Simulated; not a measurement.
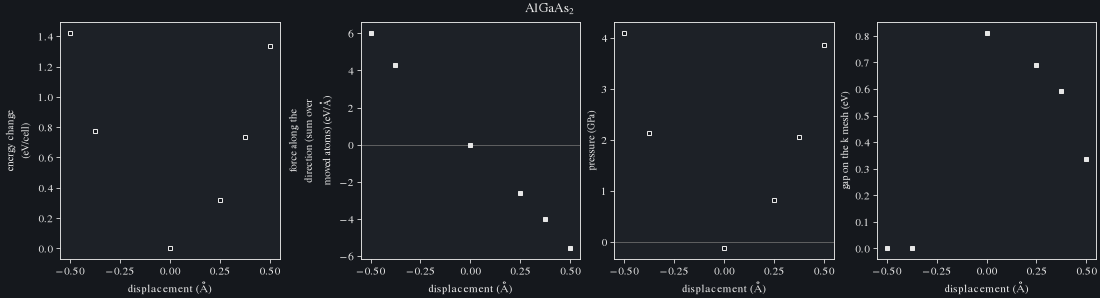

Plotted: energy change, force along the direction (sum over moved atoms), pressure and gap on the k mesh against displacement for AlGaAs₂, space group R3m (No. 160).

Structure:
```
CELL_PARAMETERS angstrom
2.00566 1.15797 6.54588
-2.00566 1.15797 6.54588
0.00000 -2.31594 6.54588
ATOMIC_POSITIONS crystal
Al 0.99976 0.99976 0.99976
Ga 0.50013 0.50013 0.50013
As 0.12484 0.12484 0.12484
As 0.62527 0.62527 0.62527
```

Computed with an electronic-structure code: all atoms of one element of a crystal moved along a line, all else fixed, by plane-wave density functional theory with PAW datasets, free energies less that of the undisturbed cell, pressure positive in compression; scalar-relativistic. Level: PBEsol, no spin polarisation.

- wave cutoff: 420 eV
- k mesh: 12×12×12
- occupations: Gaussian
- smearing width: 0.05 eV
- k shift: (0, 0, 0) (mesh steps)
- start: as given
- moved element: Al
- direction: (0, −0.5785, −0.8157) (Cartesian unit vector)

The points at displacement −0.250 Å and 0.125 Å are left out of the plot. What values does the calculation give there?

```
displacement (Å)  energy change (eV/cell)  force along the direction (sum over moved atoms) (eV/Å)  pressure (GPa)  gap on the k mesh (eV)
          -0.250                     0.34                                                      2.8           0.839                   0.129
           0.125                     0.08                                                     -1.3           0.105                   0.752
```

Note: gap closes along the scan on a mesh chosen for the insulator; reference crystal is not relaxed.

Time and hardware: 8 of the runs behind this (PBEsol single point; inputs of 4 atoms) needed 29 to 43 s of wall time each (median 30 s), on one thread of AMD EPYC 9R45 (Zen 5) or Intel Xeon Platinum 8488C (Sapphire Rapids). Launch command: `dft run input.yaml --threads 1 --pin off --max-ram 2560MiB --backend cpu --events-out ev --progress --plain --runs-dir out`. The hosts were shared, and the program was a development build.
